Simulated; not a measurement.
Input file:

```
crystal:
  lattice:
    - [4.1600002032, 0.0, 0.0]
    - [0.0, 5.8831287068, 0.0]
    - [0.0, 0.0, 19.1600002032]
  atoms:
    - { symbol: La, position: [0.5, 0.5, 0.3914404969] }
    - { symbol: S, position: [0.5, 0.0, 0.3914404969] }
    - { symbol: La, position: [0.0, 0.0, 0.5] }
    - { symbol: S, position: [0.0, 0.5, 0.5] }
    - { symbol: La, position: [0.5, 0.5, 0.6085595031] }
    - { symbol: S, position: [0.5, 0.0, 0.6085595031] }
basis:
  ecutwfc: 420
kpoints:
  mp_grid: { grid: [8, 6, 1] }
hamiltonian:
  xc: pbe
scf:
  occupations: { method: gaussian, width: 0.1 }
output:
  forces: true
  stress: true
  eigenvalues: true
  write_density: true
  write_potential: true
  elf: true
  volumetric_format: npy
efield:
  axis: 3
  dipole_correction: true
```

Launched as:

```sh
dft run input.yaml --threads 1 --pin off --max-ram 2560MiB --backend cpu --events-out ev --progress --plain --runs-dir out
```

Not relaxed (largest force component 1.0 eV/Å); computed without spin polarisation.

Computed with an electronic-structure code, DFT PBE, scalar-relativistic, plane waves, PAW.

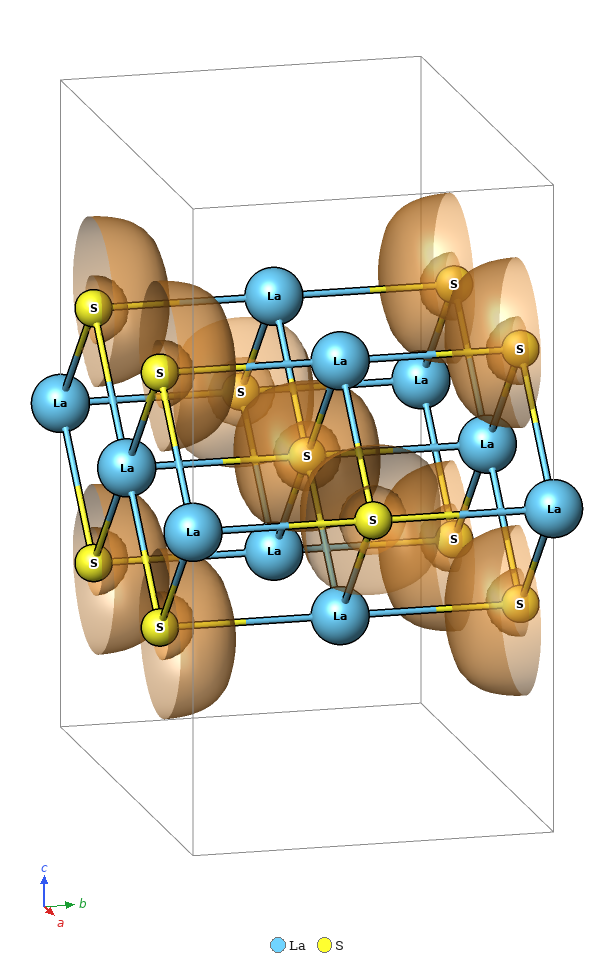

LaS (slab). Isosurface of the ELF at 0.7 (orange), seen slightly off an axis. Core shells and regions of very low density are left out. Sticks mark near contacts.

In a PAW calculation such maps are meaningful between the atoms, not at the nuclei.

Describe the localisation domains.

At this value the surface marks out three regions wrapped around S (the valence shell of each), counted in one cell of 6 atoms. Counts are for one cell; the picture repeats the cell along the surface.

Values along the shortest contacts:
La–S (2.94 Å): the ELF peaks at about 0.85 in the valence shell of S, 0.8 Å from its nucleus, and drops to about 0.15 between the two atoms: no shared electron pair shows on this line.

Run time: the PBE single point behind this (6 atoms in its input) took 98 s (wall time) on one thread of AMD EPYC (Zen 3), with a peak memory of 0.65 GiB. The host was shared with other jobs. The program was a development build.
